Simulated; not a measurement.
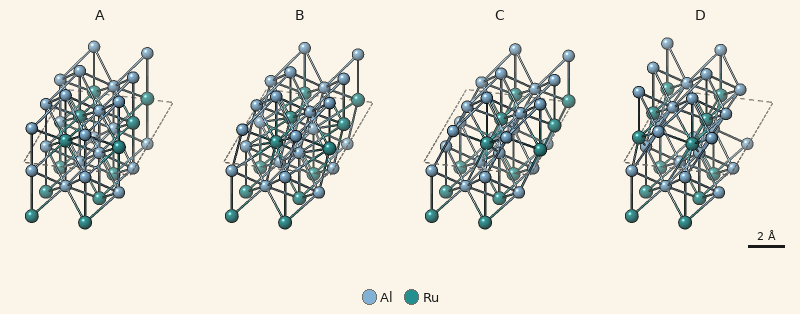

Frames of a one-coordinate scan of crystalline Al₂Ru (I4/mmm). A ball-and-stick model of the layers on both sides of the dashed plane, seen obliquely from above.

These are results of DFT r2SCAN, scalar-relativistic, plane waves, PAW, not measurements. (plane-wave cutoff 500 eV; k-point mesh 15 × 15 × 3; occupations gaussian; smearing width 0.15 eV; no spin polarisation). Energies (free energies at the smearing named) are counted from the relaxed crystal.

Q: Which coordinate changes from frame to frame?

A: The crystal above a cut along the (0 0 1) plane of the conventional cell (between a plane of Al below and one of Ru above, 1.34 Å apart) is slid rigidly by fractions of an in-plane lattice vector 3.12 Å long (a generalised stacking fault). In the frames the slip is 0.00 (A), 0.20 (B), 0.40 (C), 0.50 (D). One cut stands in each cell, which starts 16.9 Å high; nothing is relaxed, and the dashed outline marks the cut. Their energies are 0 mJ/m², 1703 mJ/m², 5074 mJ/m², 5737 mJ/m².

Timing: 6 of the runs behind this (r2SCAN single point; inputs of 12 atoms) needed 32 s to 2.2 min of wall time each (median 96 s), on 2 threads of virtual AMD Turin (Zen 5). The hosts were shared with other jobs. The program was a development build.
